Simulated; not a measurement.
Input

```
crystal:
  lattice:
    - [1.3370215646, 0.7719297602, 4.9884035219]
    - [-1.3370215646, 0.7719297602, 4.9884035219]
    - [0.0, -1.5438595205, 4.9884035219]
  atoms:
    - { symbol: Cr, position: [0.167906, 0.167906, 0.167906], spin: 3.0 }
    - { symbol: W, position: [0.001612, 0.001612, 0.001612] }
    - { symbol: "N", position: [0.583049, 0.583049, 0.583049] }
    - { symbol: "N", position: [0.752632, 0.752632, 0.752632] }
magnetization:
  spin_polarized: true
kpoints:
  mp_grid: { grid: [12, 12, 12] }
scf:
  occupations: { method: fermi_dirac, width: 0.03 }
  lower_state_search: "off"
hamiltonian:
  xc: lda
  pseudopotentials: { kind: paw }
output:
  forces: true
  stress: true
  eigenvalues: true
  populations: true
  write_density: true
  write_potential: true
  elf: true
  volumetric_format: npy
```

Run with:

```sh
dft run input.yaml --threads 2 --pin off --max-ram 6144MiB --backend cpu --events-out ev --progress --plain --runs-dir out
```

Below, planes, directions and counts refer to the conventional cell (a = 2.67 Å, b = 2.67 Å, c = 14.97 Å, α = 90.00°, β = 90.00°, γ = 120.00°).

Space group R3m; a cell that goes back to a database of computed crystals (as listed there, or changed since), not necessarily the ambient phase; not relaxed (largest force 1.5 eV/Å); computed pressure about 79 GPa in this cell; the program warned that a starting moment wasn't kept; spin-polarised, but the moments vanished.

Level of theory: DFT, LDA, PAW with the program's default frozen-core files, scalar-relativistic.

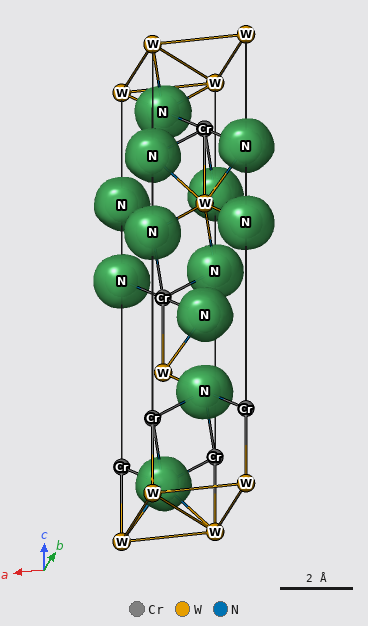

CrWN2. Isosurface of the electron localisation function at 0.7 (green), seen at an oblique angle. Core shells and regions of very low density are left out. Sticks mark near contacts.

Core electrons are frozen (PAW), and the valence fields are smoothed inside the atomic spheres.

Q: Identify the bonds, lone pairs and shells in this picture.

A: The surface consists of six regions wrapped around N (the valence shell of each), counted in one cell of 12 atoms. Regions shared between cells count once. Along the contacts the grid gives the following. Cr–N (1.97 Å): the ELF peaks at about 0.80 in the valence shell of N, 0.6 Å from its nucleus, and is about 0.20 at the midpoint: no localised pair shows between them. W–N (1.99 Å): the ELF peaks at about 0.80 in the valence shell of N, 0.6 Å from its nucleus, and drops to about 0.25 between the two atoms.

Q: Metal or insulator at this level of theory?

A: It has no gap at the Fermi level in this calculation; for some compounds with open d or f shells that is a failure of the functional, or of the magnetic order tried, and not a property.

The run behind this (4 atoms in its input) took 24 s on 2 threads of Intel Xeon Platinum 8488C (Sapphire Rapids), with a peak memory of 0.61 GiB. The host was shared, so the time is rough. The program was a development build.
